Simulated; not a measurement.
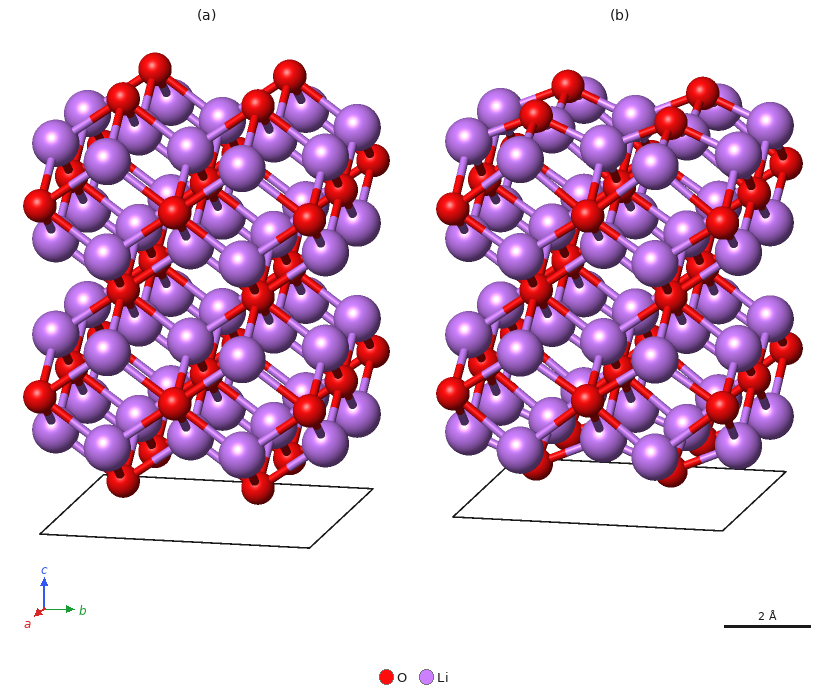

Left: a (1 0 0) slab of Li2O as cut from the relaxed bulk. Right: the same structure after one change, at the same scale. The picture is a ball-and-stick view of the 2 × 2 repeat of the cell, outlined in the plane, without the vacuum, seen slightly off an axis.

The calculation used DFT PBEsol, scalar-relativistic, plane waves, PAW. Settings: plane-wave cutoff 420 eV; occupations gaussian; no spin polarisation. The k-mesh is chosen for each cell (8×8×8, 8×8×1). Smearing widths differ between the runs.

The atoms of the slab are relaxed at the bulk's in-plane cell.

And its effect?

Answer. The slab isn't stoichiometric; relaxing it gains 0.645 J/m². The top spacing, between the O and Li2 planes, goes from 1.14 to 0.69 Å (−40.1 %), the bottom one (O to Li2) from 1.14 to 0.69 Å (−40.1 %). The work function of the top face goes from 9.39 to 8.20 eV. The cell stays as it was. The largest moves relative to the structure's centre, 0.41 Å, are those of O atoms. By element the largest moves are O 0.41 Å, Li 0.05 Å. Some distances before and after: Li–O 1.983 → 1.758 to 2.058 Å.

Wall times, where recorded: PBEsol single point (2 runs, 3 to 13 atoms), 0.64 to 16 s each; PBEsol relaxation (13 atoms), 1.8 min. They ran on one thread of AMD EPYC 9R45 (Zen 5), where recorded. This isn't a like-for-like benchmark. Some hosts were shared with other jobs. The program was a development build.
